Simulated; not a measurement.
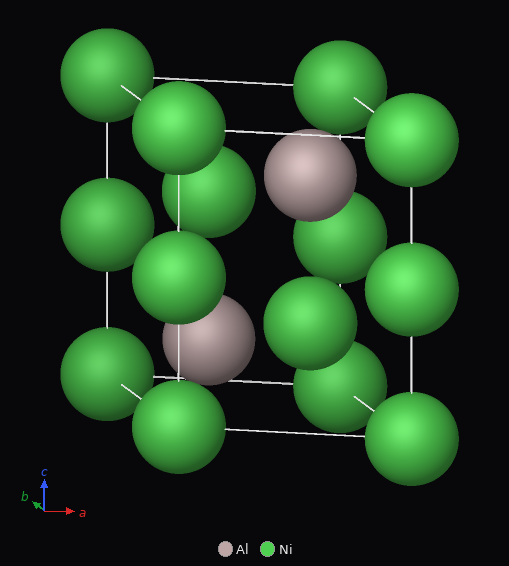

This spheres-only model is shown slightly off an axis. The frame is the conventional unit cell; atoms at its boundary are shown with their periodic copies.

Cell constants: a = 3.66 Å, b = 3.66 Å, c = 4.71 Å, α = 90.00°, β = 90.00°, γ = 120.00°.

**Count the atoms and give the formula.**

AlNi2. The cell holds 2 Al, 4 Ni, counting shared atoms by their share.

**Space group?**

P-3m1 (No. 164), with Al on 2d, Ni on 2d, Ni on 1b and Ni on 1a.

Its origin is a structure listed in the Materials Project. The cell was then strained or its atoms displaced on purpose. A calculation with the program used it as input.

At this level of theory the run's own cell isn't at rest (compressed, at 64 GPa), so its distances can differ from those at equilibrium, the more so the softer the solid.

Time and hardware: the r2SCAN single point behind this (6 atoms in its input) took 31 s of wall time on 2 threads of Arm Neoverse V2, with a peak memory of 0.71 GiB. The host was shared, and the program was a development build.
